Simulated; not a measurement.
CdS (space group P6_3mc, No. 186): coordinates from a relaxation with the program, DFT PBE, scalar-relativistic, plane waves, PAW.

Space group P6_3mc (No. 186). a = 4.197 Å, b = 4.197 Å, c = 6.829 Å, α = 90.00°, β = 90.00°, γ = 120.00°

| atom | site | symmetry | x | y | z |
| --- | --- | --- | --- | --- | --- |
| Cd | 2b | 3m. | 0.3333 | 0.6667 | 0.9992 |
| S | 2b | 3m. | 0.3333 | 0.6667 | 0.3758 |

Describe the stacking along c, with columns A (0, 0), B (1/3, 2/3), C (2/3, 1/3) of the hexagonal mesh.

Cd(B) – S(B) – Cd(C) – S(C) (four layers in 6.83 Å).

S layers alone: BC, the hexagonal close-packed type.

Cd: two tetrahedral sites, counted in one hexagonal cell.

Polytype symbol 2H, the symbol of a tetrahedral polytype (number of double layers in the repeat and lattice).

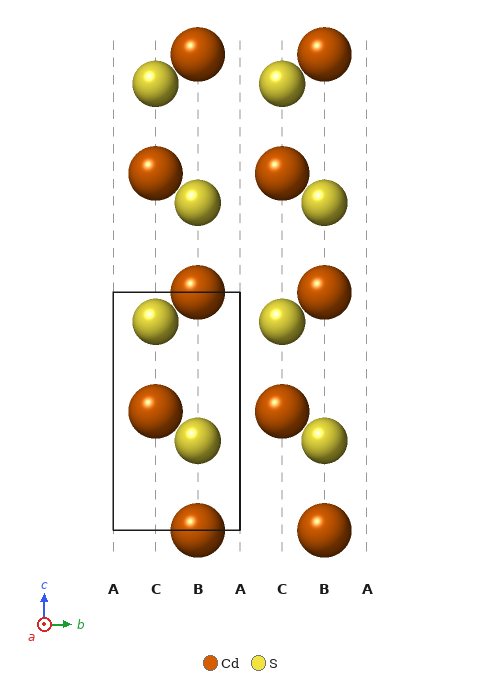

Projection along an edge of the hexagonal mesh, stacking direction c upwards. The dashed lines mark the three columns A (0, 0), B (1/3, 2/3) and C (2/3, 1/3). The sequence starts with the first layer at or above the cell's origin.

Timing: a run of the PBE cell relaxation behind this (4 atoms in its input) took 26 s of wall time on 2 threads of Intel Xeon Platinum 8259CL (Skylake/Cascade Lake), with a peak memory of 0.55 GiB. The host was shared, so the time is rough. The program was a development build.
